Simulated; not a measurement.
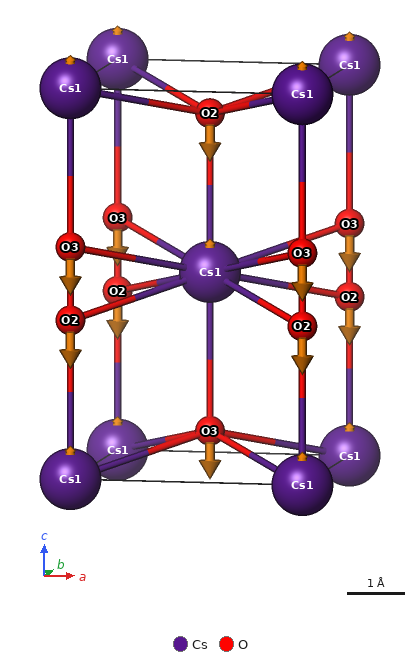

One vibrational mode of a crystal of CsO₂ at the zone centre. The orange arrows give the relative displacements of the atoms. The picture is a ball-and-stick view of the conventional cell (2 times the calculation's cell), seen slightly off an axis. Lengths and directions refer to the drawn axes.

All numbers below come from DFT LDA, scalar-relativistic, plane waves, PAW.

Input file:
```yaml
crystal:
  lattice:
    - [-2.1029186443, 2.1029186443, 3.5007291732]
    - [2.1029186443, -2.1029186443, 3.5007291732]
    - [2.1029186443, 2.1029186443, -3.5007291732]
  atoms:
    - { symbol: Cs, position: [0.0, 0.0, 0.0] }
    - { symbol: O, position: [0.4062772152, 0.4062772152, 0.0], spin: 0.34 }
    - { symbol: O, position: [0.5937227848, 0.5937227848, 0.0], spin: 0.34 }
basis:
  ecutwfc: 420
kpoints:
  mp_grid: { grid: [14, 14, 14] }
hamiltonian:
  xc: lda
scf:
  occupations: { method: gaussian, width: 0.2 }
output:
  eigenvalues: true
  populations: true
magnetization:
  spin_polarized: true
phonons:
  method: dfpt
  eigenvectors: true
```

Launched with:
```bash
dft run input.yaml --threads 1 --pin off --max-ram 3072MiB --backend cpu --events-out ev --progress --plain --runs-dir out
```

The frequencies depend somewhat on the k-mesh and the smearing.

> Describe the mode and give its frequency.

This is the A₂u mode at 178 cm⁻¹, optical level 2 of 4, counted from below, infrared-active by symmetry. The O sublattice moves against the Cs sublattice, along c; the kinetic energy is shared as O 81 %, Cs 19 %. In this calculation the crystal has no gap, so free carriers would screen its infrared response.

Timing: a run of the LDA phonon calculation behind this needed 3.8 min of wall time on one thread of Intel Xeon Platinum 8488C (Sapphire Rapids), with a peak memory of 2.1 GiB. The host was shared, and the program was a development build.
